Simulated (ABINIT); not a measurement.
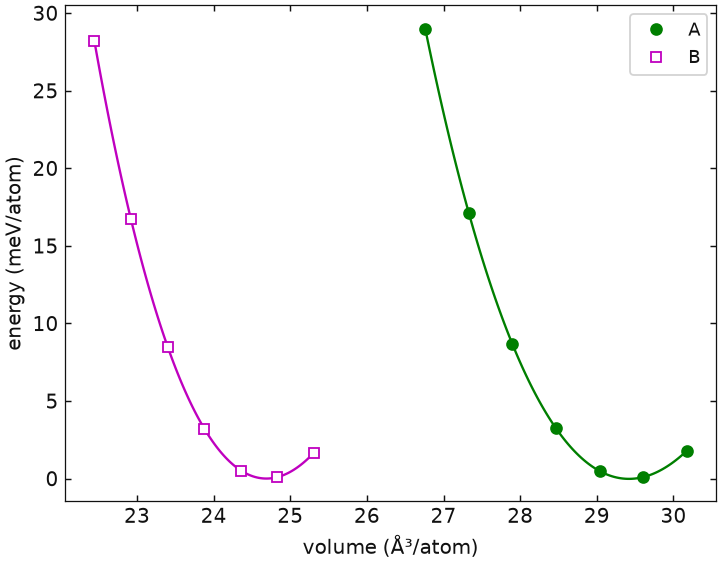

The figure compares two calculations of the energy against volume, each curve from its own zero. The first is for CaTl, space group Pm-3m (No. 221).

The cell holds 2 atoms.

Calculation (ABINIT 10.8.3): plane-wave DFT, no spin polarisation; energies at scaled volumes of the given cell, shape and fractions fixed, counted from the fit's minimum, third-order Birch-Murnaghan fit. Level: PBE.

| setting | value |
| --- | --- |
| k mesh | 7×7×7 |
| occupations | Fermi–Dirac |
| smearing width | 0.05 eV |
| potentials | JTH PAW PBE v2.0 |
| wave cutoff | 598.7 eV |
| program settings | ecut fine grid 1197.3 eV |

In the second, Ca is replaced by Mg on all its sites, which gives MgTl in the same structure.

Question: Which of A and B is the second calculation, and what did the change do?

Answer: B. The equilibrium volume falls from 29.42 to 24.69 Å³/atom (−16 %) and the bulk modulus rises from 31.6 to 36.1 GPa (+14 %).

For both, limits of the calculation: pressures at fixed basis lie under the slope of the energies; spin-orbit coupling left out, heavy elements.

V0 and the bulk modulus come from third-order Birch–Murnaghan fits.

Run times: of two timed runs behind this (PBE equation of state; inputs of 2 atoms), the shorter needed 70 s of wall time and the longer 2 min, on one thread of Arm Neoverse V1 or Arm Neoverse V2. Launch command: `abinit run.abi > log 2>&1`. The hosts were shared with other jobs.
